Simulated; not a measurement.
# HfCo (Cmcm) in the unnamed code: convergence with ecutrho ratio

Aim: find how far ecutrho ratio must go before the results for HfCo settle, at LDA. This setting moves, with any that are tied to it; all else stays.

Program: the unnamed code. These are calculated values, not measurements. Logs are shortened: lines on timing, memory, paths and dates and some standing lists are left out, and cuts for length are marked.

### 1 Starting point

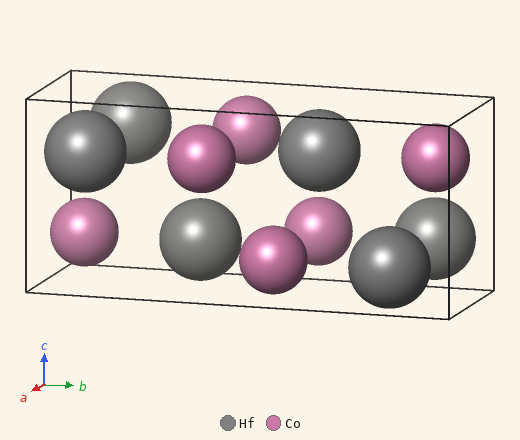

The structure, seen slightly off an axis (hafnium grey, cobalt pink).

The cell comes from a database or a generator and needn't be the stable form of this composition.

### 2 With ecutrho ratio 4

Input file input.yaml:

```yaml
crystal:
  lattice:
    - [1.58300207, -4.69879556, 0.0]
    - [1.58300207, 4.69879556, 0.0]
    - [0.0, 0.0, 4.17999741]
  atoms:
    - { symbol: Hf, position: [0.14051806, 0.85948194, 0.25] }
    - { symbol: Hf, position: [0.85948194, 0.14051806, 0.75] }
    - { symbol: Co, position: [0.41517246, 0.58482754, 0.25], spin: 2.0 }
    - { symbol: Co, position: [0.58482754, 0.41517246, 0.75], spin: 2.0 }
hamiltonian:
  xc: lda
  pseudopotentials: { kind: paw, source: jth, xc_functional: pbe }
magnetization:
  spin_polarized: true
kpoints:
  mp_grid: { grid: [7, 7, 6] }
scf:
  occupations: { method: gaussian, width: 0.05 }
output:
  forces: true
  stress: true
  eigenvalues: true
basis:
  ecutrho_ratio: 4
```

Potentials or basis: JTH PAW.

Started as:

```
$ dft run input.yaml --threads 2 --pin off --max-ram 5632MiB --backend cpu --events-out ev --progress --plain --runs-dir out
```

Run time: 60 s. Hardware: 2 threads of Arm Neoverse V1, shared host; peak memory 1.3 GiB.

Results:

```yaml
Free_energy: -28586.2830 eV
Pressure: -8.8 GPa
Largest_force: 0.169 eV/Å
Band_gap_on_the_k_mesh: none (metal or under the smearing width)
Net_moment: 0.00 μB per cell
Absolute_moment: 0.00 μB per cell
```

### 3 With ecutrho ratio 5

input.yaml: that of step 2 with these lines changed.

```diff
@@ -24,2 +24,2 @@
 basis:
-  ecutrho_ratio: 4
+  ecutrho_ratio: 5
```

Potentials or basis: JTH PAW.

Started as:

```
$ dft run input.yaml --threads 2 --pin off --max-ram 5632MiB --backend cpu --events-out ev --progress --plain --runs-dir out
```

Wall time 62 s (2 threads of Arm Neoverse V1, shared host); peak memory 1.3 GiB.

Results:

| Property | Result |
| --- | --- |
| Free energy | -28586.2830 eV |
| Pressure | -8.8 GPa |
| Largest force | 0.169 eV/Å |
| Band gap on the k mesh | none (metal or under the smearing width) |
| Net moment | 0.00 μB per cell |
| Absolute moment | 0.00 μB per cell |

### 4 With ecutrho ratio 6

input.yaml: that of step 3 with these lines changed.

```diff
@@ -24,2 +24,2 @@
 basis:
-  ecutrho_ratio: 5
+  ecutrho_ratio: 6
```

Started as:

```
$ dft run input.yaml --threads 2 --pin off --max-ram 5632MiB --backend cpu --events-out ev --progress --plain --runs-dir out
```

Wall time 59 s (2 threads of Arm Neoverse V1, shared host); peak memory 1.4 GiB.

What came out:

| Property | Result |
| --- | --- |
| Free energy | -28586.2830 eV |
| Pressure | -8.8 GPa |
| Largest force | 0.169 eV/Å |
| Band gap on the k mesh | none (metal or under the smearing width) |
| Net moment | 0.00 μB per cell |
| Absolute moment | 0.00 μB per cell |

### 5 With ecutrho ratio 8

input.yaml: that of step 4 with these lines changed.

```diff
@@ -24,2 +24,2 @@
 basis:
-  ecutrho_ratio: 6
+  ecutrho_ratio: 8
```

Started as:

```
$ dft run input.yaml --threads 2 --pin off --max-ram 5632MiB --backend cpu --events-out ev --progress --plain --runs-dir out
```

It took 61 s on 2 threads of Arm Neoverse V1, shared host; peak memory 1.5 GiB.

It converged, with:

```
Free energy            : -28586.2830 eV
Pressure               : -8.8 GPa
Largest force          : 0.169 eV/Å
Band gap on the k mesh : none (metal or under the smearing width)
Net moment             : 0.00 μB per cell
Absolute moment        : 0.00 μB per cell
```

### 6 With ecutrho ratio 10

input.yaml: that of step 5 with these lines changed.

```diff
@@ -24,2 +24,2 @@
 basis:
-  ecutrho_ratio: 8
+  ecutrho_ratio: 10
```

Potentials or basis: JTH PAW.

Started as:

```
$ dft run input.yaml --threads 2 --pin off --max-ram 5632MiB --backend cpu --events-out ev --progress --plain --runs-dir out
```

It took 62 s on 2 threads of Arm Neoverse V1, shared host; peak memory 1.7 GiB.

It converged, with:

* Free energy: -28586.2830 eV
* Pressure: -8.8 GPa
* Largest force: 0.169 eV/Å
* Band gap on the k mesh: none (metal or under the smearing width)
* Net moment: 0.00 μB per cell
* Absolute moment: 0.00 μB per cell

### 7 With ecutrho ratio 12

input.yaml: that of step 6 with these lines changed.

```diff
@@ -24,2 +24,2 @@
 basis:
-  ecutrho_ratio: 10
+  ecutrho_ratio: 12
```

Potentials or basis: JTH PAW.

Started as:

```
$ dft run input.yaml --threads 2 --pin off --max-ram 5632MiB --backend cpu --events-out ev --progress --plain --runs-dir out
```

What it wrote:

```text
Warning: the checks of this Hf dataset prove no rule for summing its radial tables, as where they were carried onto another mesh than they were made on, and Gregory's rule is taken, under which a leading mesh point left out moves its sums only by what lay on the interval it spanned. That does not make them correct, and they differ from Quantum ESPRESSO's on this file; a re-export a fraction of a mesh step off can move them. hamiltonian.pseudopotentials.radial_quadrature: simpson_from_first_knot sums it by `pw.x`'s rule; on a PAW file no value gives `pw.x`'s numbers. What more to know: hamiltonian.pseudopotentials.radial_quadrature, in the input reference
Warning: the checks of this Co dataset prove no rule for summing its radial tables, as where they were carried onto another mesh than they were made on, and Gregory's rule is taken, under which a leading mesh point left out moves its sums only by what lay on the interval it spanned. That does not make them correct, and they differ from Quantum ESPRESSO's on this file; a re-export a fraction of a mesh step off can move them. hamiltonian.pseudopotentials.radial_quadrature: simpson_from_first_knot sums it by `pw.x`'s rule; on a PAW file no value gives `pw.x`'s numbers. What more to know: hamiltonian.pseudopotentials.radial_quadrature, in the input reference
Warning: RAYON_NUM_THREADS=2 ignored (pool sized by the plan → 2); use --threads N
Engine: dft, aarch64-unknown-linux-gnu
Pseudopotentials: kind: paw
Pseudopotential: Hf, paw, valence charge 12, recommended cutoff 1230 eV (normal), Hf.paw
Pseudopotential: Co, paw, valence charge 17, recommended cutoff 1320 eV (normal), Co.paw
Functional definition: SPW92
  exchange = slater_x
  correlation = pw_c
Crystal: 4 atoms, lattice volume = 62.183 Å³
Basis set: ecut = 1320 eV, 6807 PW (Γ)
Bands: 38, of which v1, the nominal top of the filled ones, is band 29 counted from 1 (28 counted from 0)
Symmetry: 8 space group operations
Space group: Cmcm (ITA 63), of the structure as read, at distance tolerance 4.0e-5 Å
Magnetic group: BNS 63.457 (UNI 555), of the structure as read, at distance tolerance 4.0e-5 Å
k-points: 64 of 294
Non-local potential: Hf, projectors of the file, l = 0: 2, l = 1: 2, l = 2: 2
Non-local potential: Co, projectors of the file, l = 0: 2, l = 1: 2, l = 2: 2
PAW form: soft (Blöchl's): semilocal exchange-correlation on the pseudo side does not see the compensation charge
PAW frozen core: Co, regenerated for the run's functional, and the local potential with it (the file was generated under x = pbe(κ = 0.804, μ = 0.2195149727645171), c = pbe(β = 0.06672455060314922))
PAW one-centre angular grid: Hf, 590 points (default); XC on 64 Gauss nodes
PAW one-centre angular grid: Co, 590 points (default); XC on 64 Gauss nodes
Initial density: superposition of atomic densities (chi_scale 0.1, normalization cell)
Starting moments: Σ|m| = 4 μB on 2 of 4 sites
Initial wavefunctions: pseudopotential atomic-orbital guess
Functional: x = slater, c = lda
SCF iter   1: F=—  HF=-28588.467515 eV  |F-HF|=—  |Δ(HF+E_count)|=         —  Δρ=1.63e-1 (↑1.63e-1 ↓4.54e-2)  dr2=9.81e0  dr2_m=5.19e0  M=0.644 μB ∫|m|=0.877 μB  β_m=0.30  ethr=3.10e-3  ⟨swp⟩=7.9  Hψ=24258  notcnv=0  defer=1
Mixer restart at iter 1: flushing history
preconditioner: auto → Kerker (q_TF=auto, 2.697 Å⁻¹)  [metal: Δε(μ)=0.006 eV  Ē_g=5.244 eV  σ=0.050 eV  W_gap=0.07  n_scr=22 (ndim 8)  ℏωp=24.0 eV  f_vac=0.000  D(μ)=4.25/eV (n_scr^D=44)]
spin=Collinear: Kerker preconditioning applied to the charge; magnetization (m = ρ↑ − ρ↓) channel mixes plain (no charge-response kernel on spin).
SCF iter   2: F=—  HF=-28587.009480 eV  |F-HF|=—  |Δ(HF+E_count)|=    1.46e0  Δρ=8.19e-2 (↑8.19e-2 ↓6.93e-2)  dr2=8.71e-1  dr2_m=3.07e0  M=0.502 μB ∫|m|=0.636 μB  β_m=0.42  ethr=3.10e-3  ⟨swp⟩=3.1  Hψ=10995  notcnv=0  defer=384
SCF iter   3: F=—  HF=-28586.563831 eV  |F-HF|=—  |Δ(HF+E_count)|=   4.46e-1  Δρ=5.49e-2 (↑5.49e-2 ↓3.59e-2)  dr2=4.98e-1  dr2_m=1.10e0  M=0.310 μB ∫|m|=0.430 μB  β_m=0.67  ethr=1.50e-3  ⟨swp⟩=2.5  Hψ=6835  notcnv=0  defer=395
[... 10 lines left out ...]
WARN: the starting moments were not kept: the SCF closed with an absolute magnetisation of 3.4e-6 μB, where they sum to 4 μB in size (2 sites). That is at most 0.1 of that sum. Measured as dr2_m measures the in/out step, that magnetisation stands 7.0e-12 eV from none, at or under the dr2_threshold of 1.0e-7 eV: it is no larger than a step whose dr2_m would equal this threshold. The system may hold no moment; this SCF shows only that its start led to no more than that. To try another start: raise the starting moments (crystal.atoms[].spin, magnetization.per_species, magnetization.initial_magnetization, or on a non-collinear deck that types none of these the spinor_matrix: blocks that start its atoms; where the total moment is fixed, keep their sum and leave initial_magnetization as it is; typed ones take the place of any that the run laid by itself, positive ones on a crystal's lanthanoids without a Hubbard term where scf.initial_density.shell_occupations: [] is typed) or, if the notice of its spin-set hold's release reads "site moments contracting" or "site moments show no strong build", lengthen the hold (scf.mixing.spin_hold: { on: { confirm: 4 } }). Each may lead to a state that holds a moment. A second SCF, from the converged charge density, with the starting moments and any scf.initial_density.shell_occupations laid on it anew, would have followed, and was not run: the deck does not ask for one (magnetization.retry_lost_moments is false, the default). To let it run, set magnetization.retry_lost_moments: true and run the deck again, where that key's refused combinations let it; where memory then withholds it, that run's warning says so.
SCF converged after 12 iterations
Magnetization: -0.0000 μB (29.0000 up, 29.0000 down)
Absolute magnetization: 0.0000 μB (∫|ρ↑−ρ↓|, with the PAW one-centre terms)
Spin contamination: 0.0000 ħ² per cell (⟨S²⟩ above its minimum at these occupations)
Per-site moments (μB) at R_I (Å): [(-3.2111714635211856e-8, 1.064699522084933), (-3.211171481972049e-8, 1.064699522084933), (-1.4723905304389831e-6, 1.064699522084933), (-1.4723905303362247e-6, 1.064699522084933)]
Free energy (F): -28586.283034 eV
Harris-Foulkes:  -28586.283034 eV  (|F-HF|=6.38e-9)
Internal energy: -28586.277887 eV  (E = F + TS)
E sigma→0 (E₀):  -28586.280460 eV
Entropy (-TS):   -0.005147 eV (-1.287 meV/atom)
Fermi energy:    17.236058 eV
--- Per-component energies (eV) ---
  E_band       = -726.130208
  E_kinetic    = 945.388138
  E_local      = -7081.827993  (includes V_loc(G=0)·N_el)
  E_nonlocal   = 654.213353
  E_hartree    = 2790.386156
  E_xc         = -659.807188
  E_vxc        = -443.325786  (∫ρ·V_xc dr)
  E_paw        = -18244.406761  (= ΣΔE_a)
  E_vpaw       = -381.357835  (= ΣTr[D̂ρ^β])
  E_aug_tail   = 0.000354  (compensation charges beyond the density's cutoff)
  E_ewald      = -6991.060224
  E_core_change = 0.836279  (= ΣΔE_core)
  E_smearing   = -0.005147  (= −TS)
  E_closure    = -0.000000  (closes the sum)
  Σ components = -28586.283034   (vs F -28586.283034, Δ=0.00e0)
--- Forces (eV/Å), atoms counted from 1 ---
  atom   1  Hf     0.00000000     0.16905638     0.00000000
  atom   2  Hf     0.00000000    -0.16905638     0.00000000
  atom   3  Co     0.00000000    -0.03857586     0.00000000
  atom   4  Co     0.00000000     0.03857586     0.00000000
  max |Σ_I F_I| component: 0.00e0 eV/Å
--- Stress (GPa, compression-positive) ---
       -8.208842       0.000000       0.000000
        0.000000      -8.239510       0.000000
        0.000000       0.000000      -9.847992
  P = ⅓ Tr σ = -8.7654 GPa (-87.654 kbar)
--- Band table (eV; the first three rows and the last of 128) ---
  k-point 0 ↑: bands = ["-76.4562", "-76.4467", "-44.2598", "-44.2301", "-40.2188", "-40.1923", "-40.1599", "-40.1575", "-40.1336", "-40.1236", "-13.0936", "-13.0461", "-12.7884", "-12.7765", "-12.7533", "-12.6910", "9.3759", "13.2756", "13.6346", "14.0227", "14.3623", "15.3530", "15.9824", "16.0077", "16.0305", "16.1492", "16.4723", "16.5563", "17.7588", "18.3794", "18.7616", "18.9915", "19.3868", "20.3031", "20.5669", "21.6343", "22.5450", "22.6139"]
  k-point 1 ↑: bands = ["-76.4556", "-76.4473", "-44.2582", "-44.2324", "-40.2172", "-40.1956", "-40.1590", "-40.1555", "-40.1329", "-40.1243", "-13.0738", "-13.0400", "-12.8134", "-12.7953", "-12.7497", "-12.6958", "9.7102", "13.3065", "13.5063", "14.4894", "14.4937", "15.4690", "15.7272", "15.8330", "16.1464", "16.2278", "16.3434", "16.4328", "17.6596", "18.1660", "18.6372", "18.7549", "19.4551", "19.8215", "20.2176", "22.1885", "22.2479", "22.6834"]
  k-point 2 ↑: bands = ["-76.4538", "-76.4490", "-44.2534", "-44.2385", "-40.2133", "-40.2022", "-40.1564", "-40.1530", "-40.1310", "-40.1261", "-13.0231", "-13.0181", "-12.8712", "-12.8456", "-12.7395", "-12.7083", "10.6456", "13.0259", "13.5921", "14.5777", "15.1586", "15.2143", "15.7555", "15.8264", "16.1241", "16.3227", "16.3715", "16.5696", "16.6539", "18.0096", "18.5174", "18.6862", "19.0630", "19.5641", "19.7837", "20.9781", "22.4863", "22.7078"]
  k-point 63 ↓: bands = ["-76.4514", "-76.4514", "-44.2480", "-44.2480", "-40.2051", "-40.2051", "-40.1537", "-40.1537", "-40.1285", "-40.1285", "-13.1310", "-13.1310", "-12.7674", "-12.7674", "-12.7235", "-12.7235", "12.7145", "12.7145", "13.9366", "13.9366", "15.0739", "15.0739", "15.5903", "15.5903", "15.6031", "15.6031", "16.4200", "16.4200", "16.9803", "16.9803", "18.7630", "18.7630", "20.1557", "20.1557", "20.2792", "20.2792", "22.0463", "22.0463"]
```

It took 62 s on 2 threads of Arm Neoverse V1, shared host; peak memory 1.9 GiB.

Results:

```yaml
Free_energy: -28586.2830 eV
Pressure: -8.8 GPa
Largest_force: 0.169 eV/Å
Band_gap_on_the_k_mesh: none (metal or under the smearing width)
Net_moment: 0.00 μB per cell
Absolute_moment: 0.00 μB per cell
```

### 8 Result

```
ecutrho ratio  energy less the tightest run, at zero smearing (meV/atom)  SCF cycles  CPU time (s)  peak memory (GiB)
            4                                                       0.00          12           120                1.3
            5                                                       0.00          12           120                1.3
            6                                                       0.00          12           120                1.4
            8                                                       0.00          12           120                1.5
           10                                                       0.00          12           120                1.7
           12                                                       0.00          12           120                1.9
```

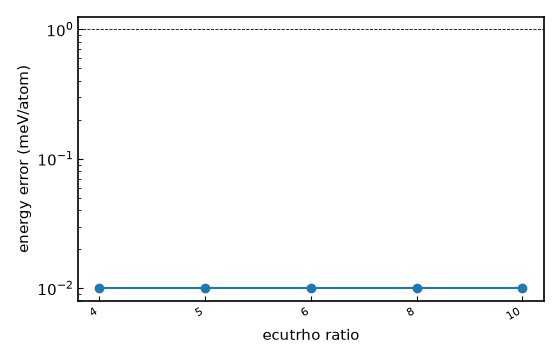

Size of the energy error against the tightest run, which is left out; errors under 0.01 meV/atom are drawn at 0.01, and the dashed line marks 1 meV/atom.

Against the tightest run, the energy stays within 1 meV/atom from 4 on. The tightest run that finished is the yardstick and may itself not be fully converged.

Caveats: the starting moments collapsed, and a magnetic state may lie lower; the starting moments weren't kept.
